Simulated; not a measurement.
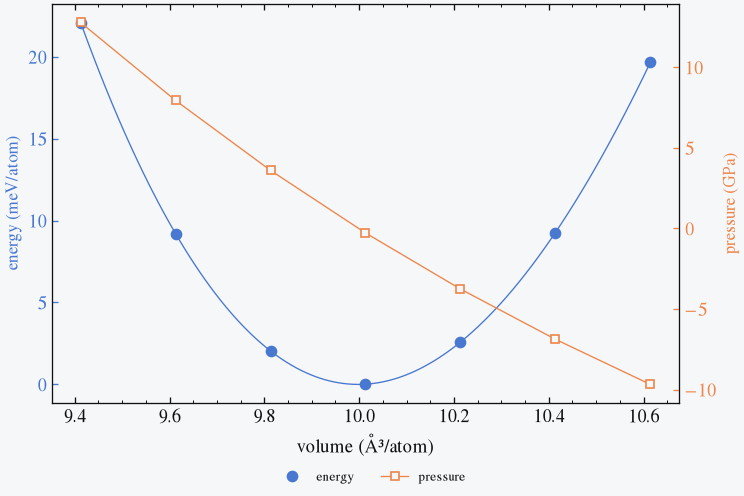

Plotted: energy and pressure against volume for FeO, space group Fm-3m (No. 225).

Starting cell:
```cif
data_structure
_symmetry_space_group_name_H-M 'P 1'
_symmetry_Int_Tables_number 1
_cell_length_a 3.0482
_cell_length_b 3.0482
_cell_length_c 3.0482
_cell_angle_alpha 60.000
_cell_angle_beta 60.000
_cell_angle_gamma 60.000
_cell_volume 20.03
loop_
_atom_site_label
_atom_site_type_symbol
_atom_site_fract_x
_atom_site_fract_y
_atom_site_fract_z
_atom_site_occupancy
Fe1 Fe 0.00000 0.00000 0.00000 1
O1 O 0.50000 0.50000 0.50000 1
```

Method: all-electron LAPW DFT, collinear spins; energies at scaled volumes of the given cell, shape and fractions fixed, counted from the fit's minimum, third-order Birch-Murnaghan fit. Level: PBE, collinear spin.

- k mesh: 11×11×11
- occupations: Fermi–Dirac
- smearing width: 0.05 eV
- potentials: all electron LAPW, scalar relativistic
- program settings: basis error eV/atom 0.0005

The numbers behind the figure:

| volume (Å³/atom) | energy (meV/atom) | pressure (GPa) |
| --- | --- | --- |
| 9.41 | 22.09 | 12.78 |
| 9.61 | 9.20 | 7.94 |
| 9.81 | 2.04 | 3.60 |
| 10.01 | 0.02 | −0.28 |
| 10.21 | 2.58 | −3.76 |
| 10.41 | 9.27 | −6.88 |
| 10.61 | 19.66 | −9.68 |

Timing: the PBE equation of state behind this (2 atoms in its input) took 1.9 min (wall time) on 2 threads of Arm Neoverse V1. The host was shared, and the program was a development build.
